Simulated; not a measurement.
Li$_{2}$Ca

The calculation's input:

```
crystal:
  lattice:
    - [0.0, 4.428, 4.428]
    - [4.428, 0.0, 4.428]
    - [4.428, 4.428, 0.0]
  atoms:
    - { symbol: Li, position: [0.125, 0.125, 0.125] }
    - { symbol: Li, position: [0.625, 0.125, 0.125] }
    - { symbol: Li, position: [0.125, 0.125, 0.625] }
    - { symbol: Li, position: [0.125, 0.625, 0.125] }
    - { symbol: Ca, position: [0.5, 0.5, 0.5] }
    - { symbol: Ca, position: [0.75, 0.75, 0.75] }
basis:
  ecutwfc: 500
kpoints:
  mp_grid: { grid: [8, 8, 8] }
hamiltonian:
  xc: r2scan
scf:
  occupations: { method: gaussian, width: 0.1 }
output:
  forces: true
  stress: true
  eigenvalues: true
  populations: true
  write_density: true
  write_potential: true
  elf: true
  volumetric_format: npy
```

Launched as:

```sh
dft run input.yaml --threads 1 --pin off --max-ram 2560MiB --backend cpu --events-out ev --progress --plain --runs-dir out
```

Below, planes, directions and counts refer to the conventional cell (a = 8.86 Å, b = 8.86 Å, c = 8.86 Å, α = 90.00°, β = 90.00°, γ = 90.00°).

Space group Fd-3m.

Theory: DFT r2SCAN, scalar-relativistic, plane waves, PAW.

In a PAW calculation such maps are meaningful between the atoms, not at the nuclei.

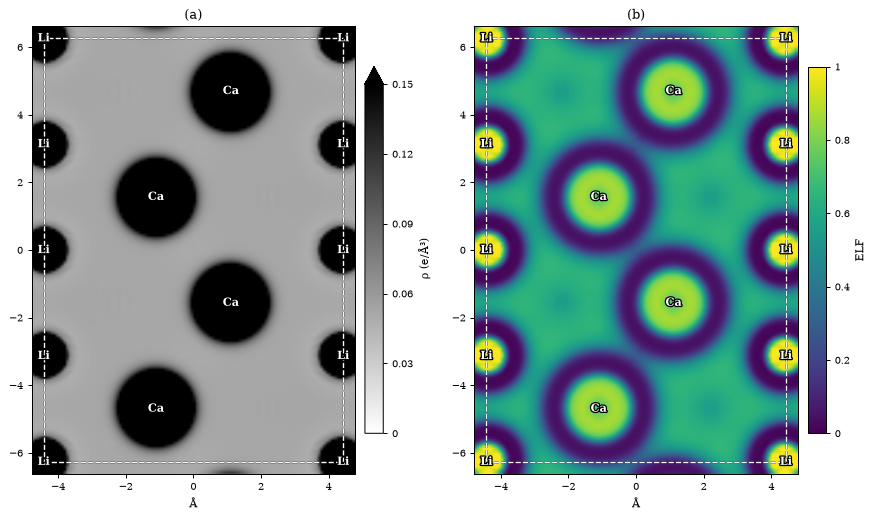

Figure 1. (a) valence charge density (pseudo); (b) electron localisation function on the (101) plane of the conventional cell.

### What does the map show?

Atoms in the plane: Li and Ca. Li–Ca (3.67 Å): ρ at the midpoint is about 0.05 e/Å³; the ELF is about 0.40 at the midpoint. Ca–Ca (3.83 Å): ρ is about 0.05 e/Å³ halfway; the ELF is about 0.30 at the midpoint: no shared electron pair shows on this line. Between the atoms the lowest density in this plane is 0.05 e/Å³. The features right at Li and Ca lie inside the PAW spheres, where the map follows smoothed inner orbitals and isn't to be read closely.

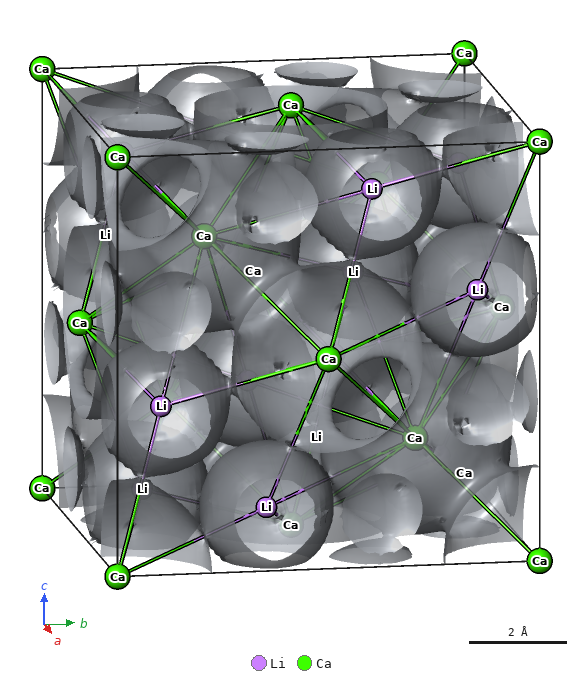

Figure 2. Isosurface of the ELF at 0.55 (grey), seen slightly off an axis. Only the valence region is drawn (cores and ρ < 0.01 e/Å³ removed). Sticks mark near contacts.

### Describe the localisation domains.

At this value the surface marks out one network that runs through the whole crystal, counted in one cell of 24 atoms. Regions shared between cells count once.

### Does the calculation give a band gap?

It has no gap at the Fermi level at this level of theory.

Run time: the r2SCAN single point behind this (6 atoms in its input) took 23 s of wall time on one thread of Arm Neoverse V1, with a peak memory of 0.9 GiB. The host was shared with other jobs. The program was a development build.
